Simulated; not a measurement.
N

```
N
1.0
     4.41634    0.00000    0.00000
     0.00000    4.41634    0.00000
     0.00000    0.00000    5.75680
N
4
Cartesian
  4.0267 4.0267 0.0000
  2.5978 1.8186 2.8784
  0.3896 0.3896 0.0000
  1.8186 2.5978 2.8784
```

Space group P4₂/mnm; a structure from a database of computed crystals, not necessarily the ambient phase.

These are results of DFT PBE, scalar-relativistic, plane waves, PAW, not measurements.

### What will maps of the valence pseudo-density and electron localisation function show?

N–N (1.10 Å): ρ is about 4.6 e/Å³ halfway; the ELF peaks at about 0.85 between the atoms (inside overlapping PAW spheres, so only a guide) (a short, multiple covalent bond).

### Metal or insulator at this level of theory?

It is gapped, with a Kohn–Sham gap of 7.4 eV on the k-point mesh, an upper bound to the gap of this method.

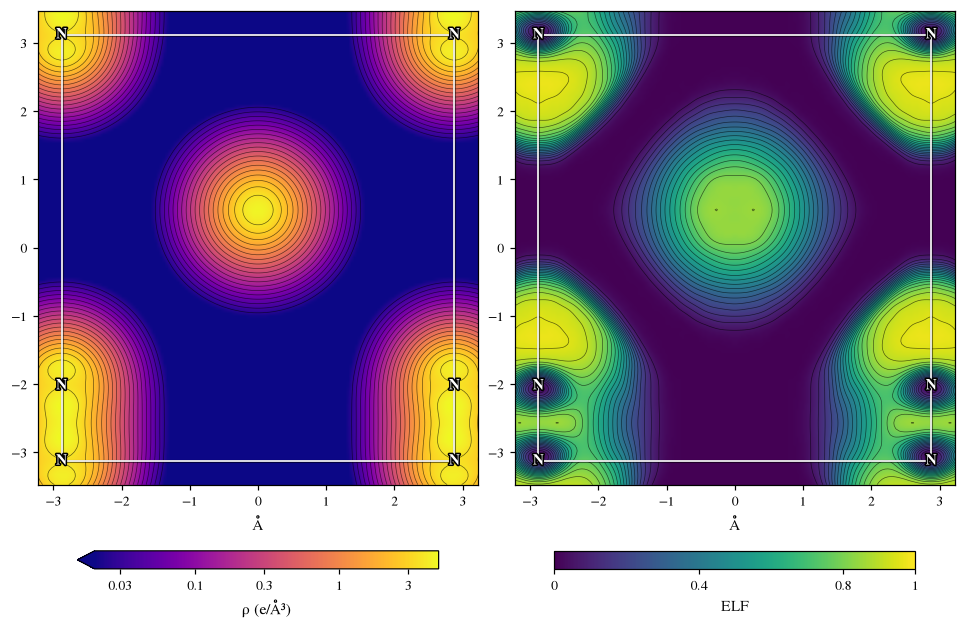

Computed valence pseudo-density and electron localisation function on the (11̄0) plane of the conventional cell, in this order. Atoms just off the plane (N, 0.6 Å away) can leave unmarked features too.

The density is the valence pseudo-density of a PAW calculation; it isn't the true density close to the nuclei.

Timing: a run of the PBE cell relaxation behind this (4 atoms in its input) took 51 s of wall time on one thread of Arm Neoverse V2, with a peak memory of 0.35 GiB. Launch command: `dft run input.yaml --threads 1 --pin off --max-ram 2560MiB --backend cpu --events-out ev --progress --plain --runs-dir out`. The host was shared, so the time is rough. The program was a development build.
